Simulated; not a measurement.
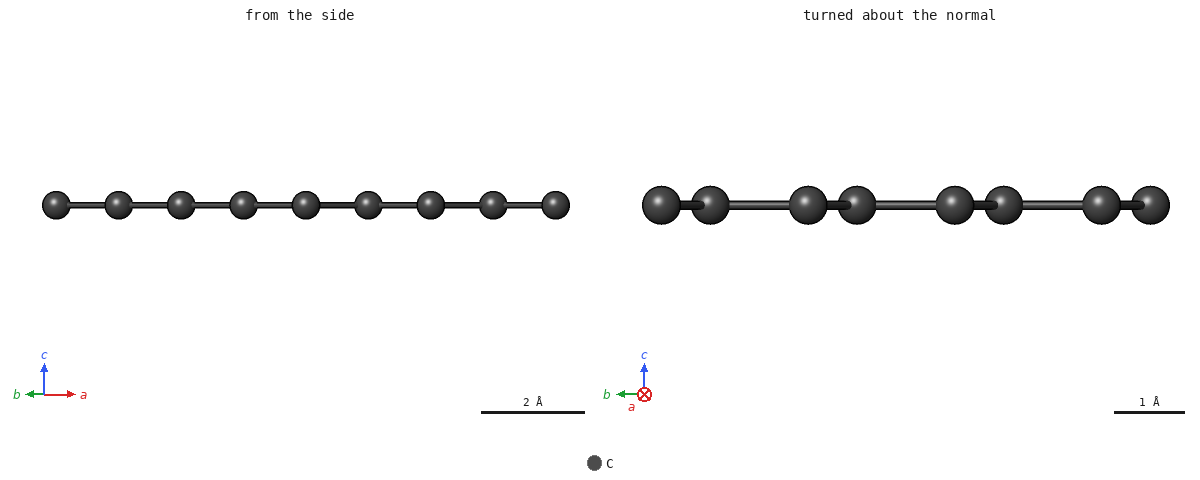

A ball-and-stick picture of a periodic sheet, seen from the side and turned about the normal. The surface normal points up in side views; the vacuum is left out. 3×4 cells are drawn in the plane, with atoms at the edges repeated.

The cell holds 2 C.

Question: What is the slab's thickness, atom centre to atom centre?

Answer: About 0.0 Å from the lowest to the highest atom.

Question: Describe the coordination and connectivity.

Answer: Around each C lie three C in a trigonal planar arrangement at about 1.4 Å. The contacts within bonding distance build C layers parallel to the surface.

Its origin is a structure listed in the Materials Project. The cell was then strained or its atoms displaced on purpose. The atoms were relaxed in a fixed cell with DFT LDA, scalar-relativistic, plane waves, PAW.

The LDA relaxation behind this (2 atoms in its input) took 2.5 min of wall time on one thread of Intel Xeon at 2.5 GHz (Skylake/Cascade Lake), with a peak memory of 0.55 GiB. The host was shared, so the time is rough. The program was a development build.
